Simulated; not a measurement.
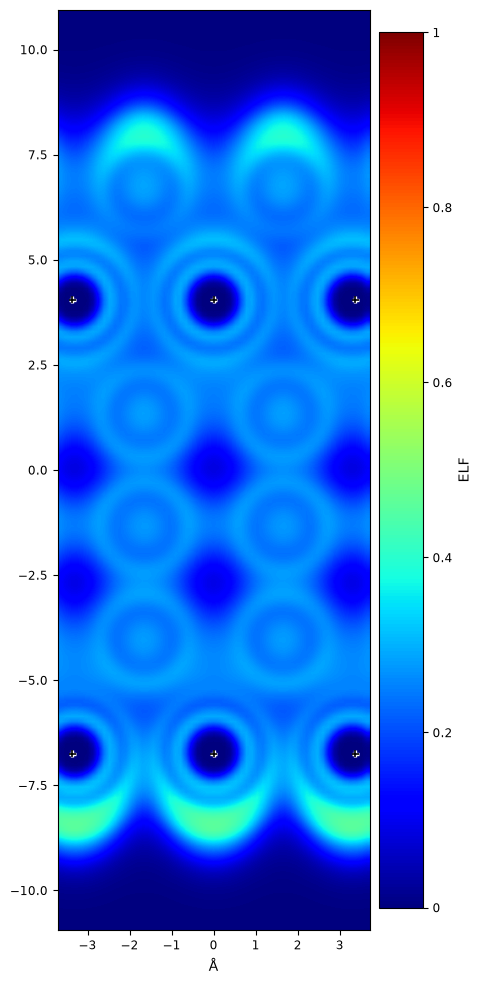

The electron localisation function on a plane through atoms (crosses mark nuclei in the plane).

Theory: Kohn-Sham DFT of a periodic cell, PBE, built-in PAW.

Candidates:
A. MoS₂, a = 3.18 Å, b = 3.18 Å, c = 21.67 Å, α = 90.00°, β = 90.00°, γ = 120.00°. Space group P-3m1; a cell that goes back to a database of computed crystals (as listed there, or changed since), not necessarily the ambient phase; the program warned that the cutoff is below the recommended one.
B. In (slab), a = 3.36 Å, b = 3.36 Å, c = 28.50 Å, α = 90.00°, β = 90.00°, γ = 120.00°. 
C. ZnO, a = 3.29 Å, b = 3.29 Å, c = 7.13 Å, α = 90.00°, β = 90.00°, γ = 120.00°. Space group P6₃/mmc; a cell that goes back to a database of computed crystals (as listed there, or changed since), not necessarily the ambient phase.

Q: Which candidate gave the map?

A: Candidate B: In on the (100) plane of the calculation cell, a cut from vacuum to vacuum, which holds In.

Timing: 3 timed runs behind this (inputs of 4 to 6 atoms) needed 2.9 to 7.3 s of wall time each, on 1 to 4 threads of various Arm Neoverse and Intel Xeon processors. The hosts were shared, and the program was a development build.
